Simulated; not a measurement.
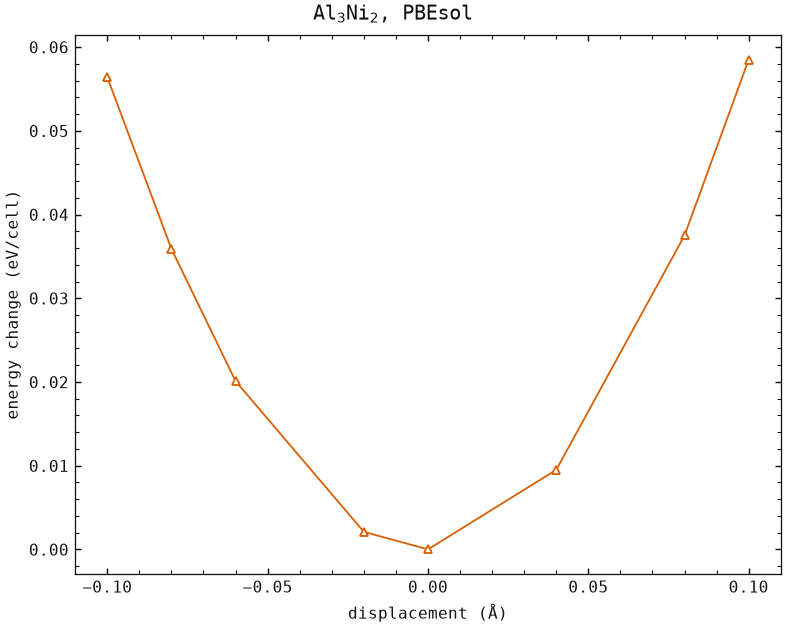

Plotted: energy change against displacement for Al₃Ni₂, space group P-3m1 (No. 164).

Starting cell:
```yaml
crystal:
  lattice:
    - [4.00314, 0.00000, 0.00000]
    - [-2.00157, 3.46682, 0.00000]
    - [0.00000, 0.00000, 4.85946]
  atoms:
    - { symbol: Al, position: [0.00000, 0.00000, 0.00000] }
    - { symbol: Al, position: [0.33333, 0.66667, 0.64778] }
    - { symbol: Al, position: [0.66667, 0.33333, 0.35222] }
    - { symbol: Ni, position: [0.33333, 0.66667, 0.14557] }
    - { symbol: Ni, position: [0.66667, 0.33333, 0.85443] }
```

How it was computed, with an electronic-structure code: one atom of a crystal moved along a line, all else fixed, by plane-wave density functional theory with PAW datasets, free energies less that of the undisturbed cell, pressure positive in compression; scalar-relativistic. Level: PBEsol, no spin polarisation.

```
       setting                              value
   wave cutoff                             420 eV
        k mesh                           12×12×10
   occupations                           Gaussian
smearing width                            0.15 eV
       k shift             (0, 0, 0) (mesh steps)
         start                            relaxed
    moved atom                                  2
     direction  (0, 0, 1) (Cartesian unit vector)
```

From this curve and the settings, what does the calculation give for the force along the direction (sum over moved atoms) and pressure at the same points?

The force along the direction (sum over moved atoms) falls from 1.14 eV/Å at displacement −0.10 Å to −1.17 eV/Å at 0.10 Å, and changes sign near 0.00 Å. The pressure goes from 0.011 GPa at displacement −0.10 Å to 0.775 GPa at 0.10 Å, not monotonically, with a low of −0.078 GPa at −0.06 Å.

| displacement (Å) | force along the direction (sum over moved atoms) (eV/Å) | pressure (GPa) |
| --- | --- | --- |
| −0.10 | 1.14 | 0.011 |
| −0.08 | 0.91 | −0.049 |
| −0.06 | 0.68 | −0.078 |
| −0.02 | 0.22 | −0.044 |
| 0.00 | −0.01 | 0.017 |
| 0.04 | −0.47 | 0.230 |
| 0.08 | −0.93 | 0.563 |
| 0.10 | −1.17 | 0.775 |

Caveats: no spin polarisation, a magnetic state may lie lower.

Run times: 8 of the runs behind this (PBEsol single point; inputs of 5 atoms) needed 22 to 33 s of wall time each (median 23 s), on one thread of Arm Neoverse V2. Launch command: `dft run input.yaml --threads 1 --pin off --max-ram 2560MiB --backend cpu --events-out ev --progress --plain --runs-dir out`. The hosts were shared, and the program was a development build.
